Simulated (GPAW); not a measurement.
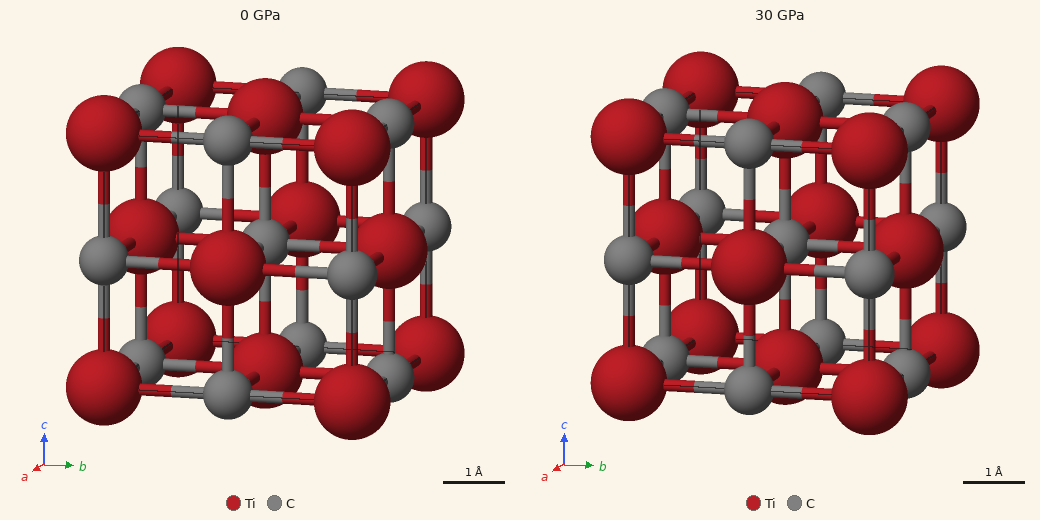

TiC, rock salt (NaCl type), space group Fm-3m (No. 225), relaxed (cell and atoms) under a series of hydrostatic pressures; the conventional cell is drawn at the lowest and the highest, to one scale (sticks follow a distance rule). The start was a structure listed in the Materials Project.

Alike in all runs: GPAW 26.7.0; functional PBEsol; potentials PAW data sets generated in the run's folder for this functional; cutoff 800 eV; k mesh 11 × 11 × 11 on the run's cell of 2 atoms; occupations fermi-dirac, width 0.05 eV; no spin polarisation; no spin-orbit coupling.

| pressure (GPa) | volume (Å³/atom) | a (Å) |
| --- | --- | --- |
| 0.1 | 9.926 | 4.298 |
| 2.2 | 9.851 | 4.287 |
| 5.3 | 9.743 | 4.272 |
| 10.0 | ? | ? |
| 19.9 | 9.304 | 4.207 |
| 29.9 | 9.054 | 4.168 |

Question: What equation of state do the given rows imply, and what volume does it predict for the missing row?

Answer: The fit gives V0 = 9.93 Å³/atom, B0 = 270 GPa and B0′ = 4.0, which puts the volume at 10.0 GPa at 9.59 Å³/atom. The run gave volume 9.592 Å³/atom; a 4.249 Å.

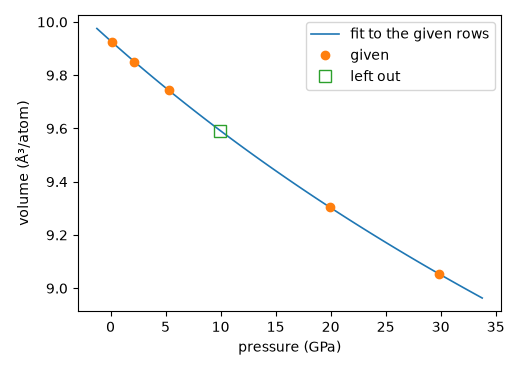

Volume against pressure, with the fit. The structure was kept in its own symmetry, so a change to another phase within this range wouldn't be seen.

Caveat: the grids may change between steps.

Time and hardware: 6 timed runs behind this (PBEsol cell relaxation; inputs of 2 atoms) needed 48 to 69 s of wall time each (median 57 s), on one thread of AMD EPYC 7R43 (Zen 3). The hosts were shared with other jobs, which can slow a run.
